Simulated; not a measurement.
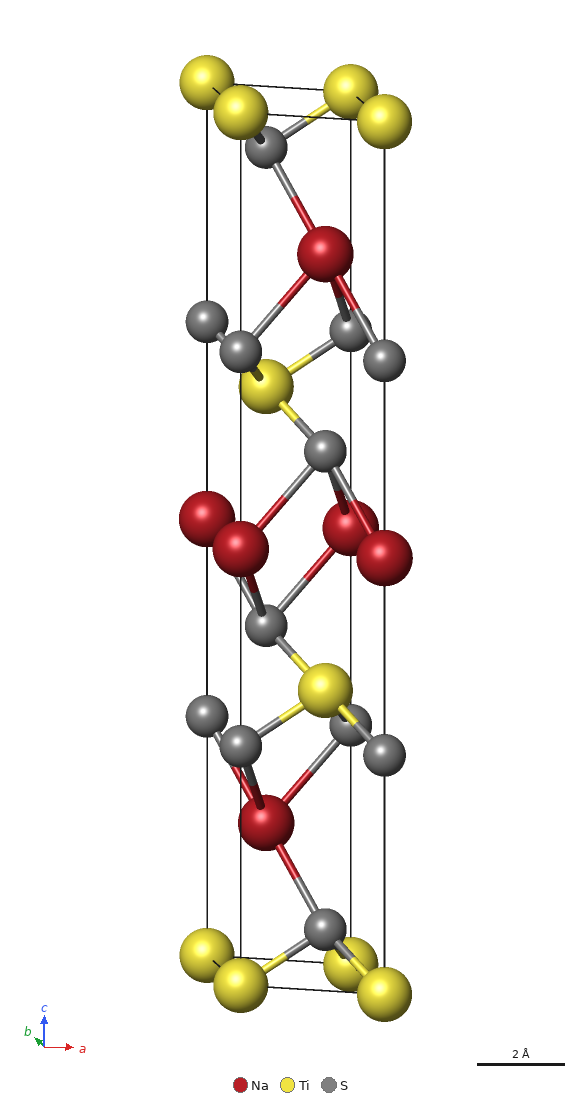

The figure gives a ball-and-stick picture of the atoms, viewed slightly off an axis. One conventional unit cell is framed, with atoms on its boundary repeated.

Bonds shown: Na–S up to 3.52 Å, S–Ti up to 2.96 Å (cut-off distances).

### Work out the formula from the picture.

NaTiS2. The cell holds 3 Na, 3 Ti, 6 S, counting shared atoms by their share.

### Which Bravais lattice does it have?

Rhombohedral (trigonal R) lattice; the crystal system is trigonal.

### Identify the space group.

R-3m (No. 166), with Na on 3b, Ti on 3a and S on 6c.

### In how many dimensions do the bonds extend?

With all bonds counted the structure is a three-dimensional framework. Leaving out the bonds to Na, what remains is TiS2 layers parallel to (001).

The starting point was a structure as deposited in the Crystallography Open Database. Earlier steps of the study may have refined or changed the cell and positions. It went into a calculation with the program.

At this level of theory the cell isn't at rest (compressed, at 12 GPa and force components up to 3.2 eV/Å), so its distances can differ from those at equilibrium, the more so the softer the solid.

The run behind this (4 atoms in its input) took 5.5 s of wall time on one thread of Intel Xeon at 2.7 GHz, with a peak memory of 0.44 GiB. Launch command: `dft run input.yaml --threads 1 --pin off --max-ram 4096MiB --backend cpu --events-out ev --progress --plain --runs-dir out`. The host was shared, so the time is rough. The program was a development build.
